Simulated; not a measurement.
ScAl2

Input file:

```
crystal:
  lattice:
    - [0.0, 3.7634024215, 3.7634024215]
    - [3.7634024215, 0.0, 3.7634024215]
    - [3.7634024215, 3.7634024215, 0.0]
  atoms:
    - { symbol: Sc, position: [0.4986162851, 0.5017492622, 0.498812449] }
    - { symbol: Sc, position: [0.7486162851, 0.7517492622, 0.748812449] }
    - { symbol: Al, position: [0.1319185743, 0.1162536891, 0.1309377549] }
    - { symbol: Al, position: [0.6236162851, 0.1267492622, 0.123812449] }
    - { symbol: Al, position: [0.1236162851, 0.6267492622, 0.123812449] }
    - { symbol: Al, position: [0.1236162851, 0.1267492622, 0.623812449] }
basis:
  ecutwfc: 420
kpoints:
  mp_grid: { grid: [8, 8, 8] }
hamiltonian:
  xc: pbesol
scf:
  occupations: { method: gaussian, width: 0.15 }
output:
  forces: true
  stress: true
  eigenvalues: true
  write_density: true
  write_potential: true
  elf: true
  volumetric_format: npy
relax:
  adjacent_minimum: "off"
  f_tol: 0.01
  max_steps: 80
  cell: { stress_tol: 0.1 }
```

Launched as:

```sh
dft run input.yaml --threads 2 --pin off --max-ram 5120MiB --backend cpu --events-out ev --progress --plain --runs-dir out
```

Below, planes, directions and counts refer to the conventional cell (a = 7.53 Å, b = 7.53 Å, c = 7.53 Å, α = 90.00°, β = 90.00°, γ = 90.00°).

The fields are those of the run's last geometry, not of the input's.

Space group Fd-3m; a structure from a database of computed crystals, not necessarily the ambient phase; changed on purpose from its base cell (atom 3 moved 0.06 A; relaxed back).

Level of theory: DFT PBEsol, scalar-relativistic, plane waves, PAW.

In a PAW calculation such maps are meaningful between the atoms, not at the nuclei.

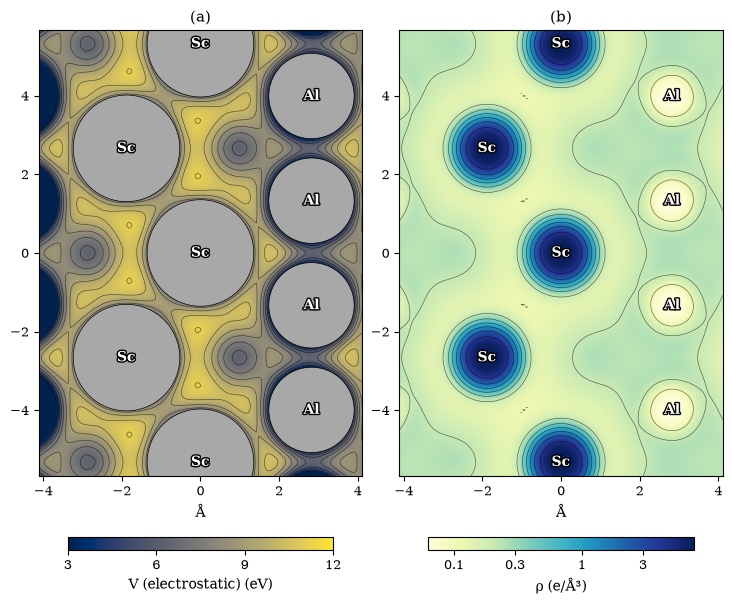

Figure 1. (a) electrostatic potential (local pseudopotential plus Hartree) felt by an electron; (b) valence charge density (pseudo) on the (101) plane of the conventional cell. Grey discs cover the atomic cores in the potential map.

Q: Interpret the plot.

A:
- The plane passes through Sc and Al nuclei.
- Al–Al (2.66 Å): ρ at the midpoint is about 0.25 e/Å³.
- Sc–Al (3.12 Å): ρ is about 0.15 e/Å³ halfway.
- Sc–Sc (3.26 Å): ρ at the midpoint is about 0.11 e/Å³.
- Between the atoms the lowest density in this plane is 0.11 e/Å³.
- Outside the cores the potential energy rises away from the atoms and is highest about 1.8 Å from the nearest atoms; its zero is arbitrary.

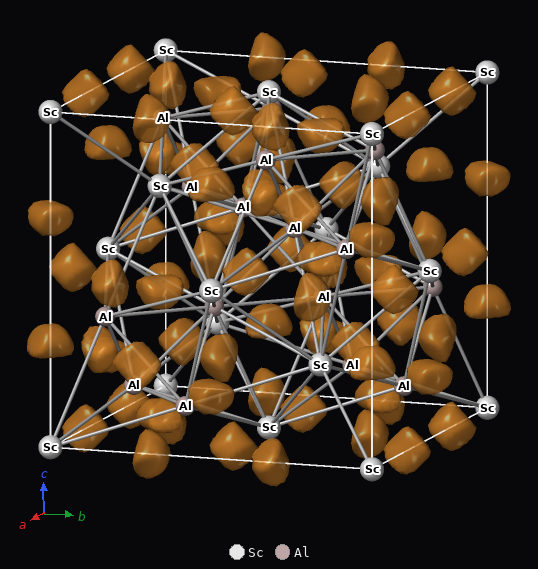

Figure 2. Isosurface of the ELF at 0.7 (orange), seen slightly off an axis. Core shells and regions of very low density are left out. Sticks mark near contacts.

Q: Where are the electrons localised?

A: The ELF exceeds this value in 48 pockets between the atoms, centred on no nucleus (multi-centre or interstitial), counted in one cell of 24 atoms. Regions shared between cells count once. Along the contacts the grid gives the following. Al–Al (2.66 Å): the ELF peaks at about 0.70 between the atoms. Sc–Al (3.12 Å): the ELF peaks at about 0.60 in the valence shell of Al, 1.1 Å from its nucleus, and is about 0.35 at the midpoint.

Q: Metal or insulator at this level of theory?

A: It has no gap at the Fermi level in this calculation.

Timing: the PBEsol cell relaxation behind this (6 atoms in its input) took 61 s of wall time on 2 threads of Intel Xeon 6975P-C (Granite Rapids), with a peak memory of 0.86 GiB. The host was shared, so the time is rough. The program was a development build.
